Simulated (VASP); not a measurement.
Consider Th.

```yaml
crystal:
  lattice:
    - [0.00000, 0.00000, 4.11000]
    - [4.08945, -4.08945, 0.00000]
    - [4.13055, 4.13055, 0.00000]
  atoms:
    - { symbol: Th, position: [0.00000, 0.00000, 0.00000] }
    - { symbol: Th, position: [0.50000, 0.50000, 0.00000] }
    - { symbol: Th, position: [0.00000, 0.50000, 0.50000] }
    - { symbol: Th, position: [0.50000, 0.00000, 0.50000] }
```

Space group Fmmm; changed on purpose from its base cell (xy shear strain of +1 %); computed pressure about −3 GPa in this cell.

The calculation used Kohn-Sham DFT of a periodic cell, PBE, VASP PAW PBE potentials, recommended (VASP 6.6.1).

What can the converged valence pseudo-density and electron localisation function tell about the bonding?

Th–Th (3.55 Å): the density is about 0.15 e/Å³ at the midpoint; the ELF is about 0.15 at the midpoint; no shared electron pair shows on this line.

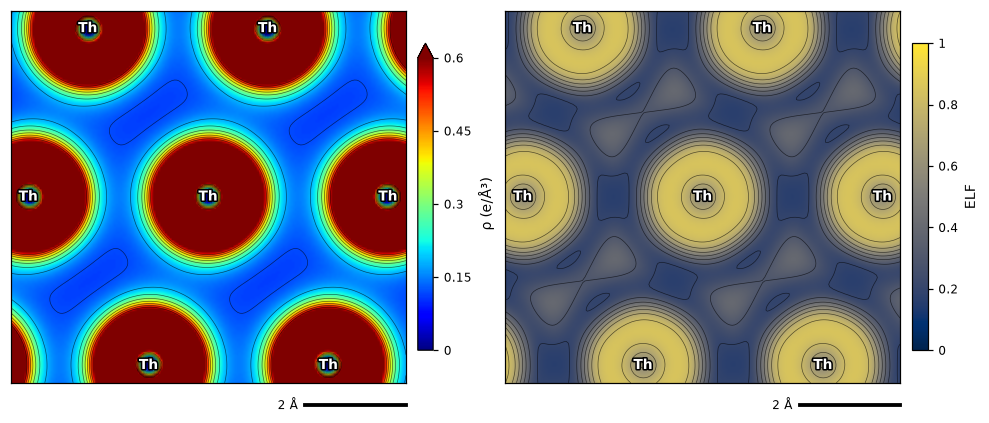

Computed valence pseudo-density and electron localisation function on the (111) plane of the conventional cell, in this order. 

In a PAW calculation such maps are meaningful between the atoms, not at the nuclei.

Run time: the PBE single point behind this took 1.9 min on one MPI rank of Intel Xeon Platinum 8375C (Ice Lake). Launch command: `mpirun -np 1 vasp_std > vasp.out`. The host was shared with other jobs.
